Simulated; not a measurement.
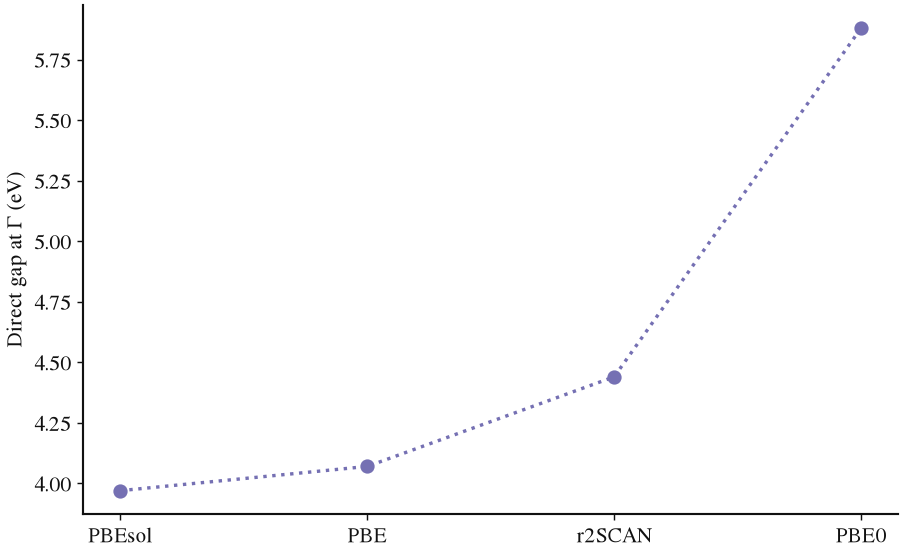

Direct gap at Γ, by several methods on one cell of SiS₂, space group Ibam (No. 72), 6 atoms in the primitive cell; a = 6.18 Å, b = 6.18 Å, c = 6.18 Å, α = 126.51°, β = 78.94°, γ = 126.64°. All runs are without spin-orbit coupling and carry no moments. The smallest gap is indirect or lies off these points.

```
method  program  Γ (eV)
PBEsol  unnamed    3.97
   PBE  unnamed    4.07
r2SCAN  unnamed    4.44
  PBE0  unnamed    5.88
```

One method is left out: HSE06. Predict its row. It was run as: HSE06, built-in PAW, 6×6×6 k mesh, 420 eV cutoff, Fermi-Dirac smearing of 0.05 eV.

Answer. HSE06 screens off the long-range part of PBE0's exact exchange, so it lies between PBE and PBE0, here 0.74 eV under PBE0 at Γ. HSE06 gives 5.14 eV at Γ, which is +1.07 eV from PBE at Γ.

How do the methods rank at Γ?

Answer. From low to high: PBEsol 3.97, PBE 4.07, r2SCAN 4.44, HSE06 5.14, PBE0 5.88 eV.

Settings. PBEsol: built-in PAW, 7×7×7 k mesh, 420 eV cutoff, Fermi-Dirac smearing of 0.05 eV. PBE: built-in PAW, 7×7×7 k mesh, 420 eV cutoff, Fermi-Dirac smearing of 0.05 eV. r2SCAN: built-in PAW, 7×7×7 k mesh, 500 eV cutoff, Fermi-Dirac smearing of 0.05 eV. PBE0: built-in PAW, 6×6×6 k mesh, 420 eV cutoff, Fermi-Dirac smearing of 0.05 eV.

These are five of the 7 methods that were run on this cell. PBEsol, r2SCAN, HSE06 and PBE0: the PAW data sets were made with another functional. LDA, GGA and most meta-GGA functionals understate gaps. Over all k points computed the smallest gap is 2.69 eV in PBEsol, 2.78 eV in PBE, 3.17 eV in r2SCAN, 3.89 eV in HSE06 and 4.63 eV in PBE0, and such a mesh can miss a smaller one.

Wall-clock times with 6 atoms in the input: PBE band structure, 41 s on 2 threads; PBEsol band structure, 45 s on 2 threads; r2SCAN band structure, 1.9 min on 2 threads; PBE0 band structure, 3.7 min on one NVIDIA H100 GPU, with 2 threads; HSE06 band structure, 3.9 min on one NVIDIA H100 GPU, with 2 threads. They ran on 2 threads of AMD EPYC 7R13 (Zen 3) or Intel Xeon at 2.5 GHz (Skylake/Cascade Lake), plus one NVIDIA H100 GPU for 2 of the runs. Each time covers all that its run computed. The hosts were shared, so the times are rough. The program was a development build.
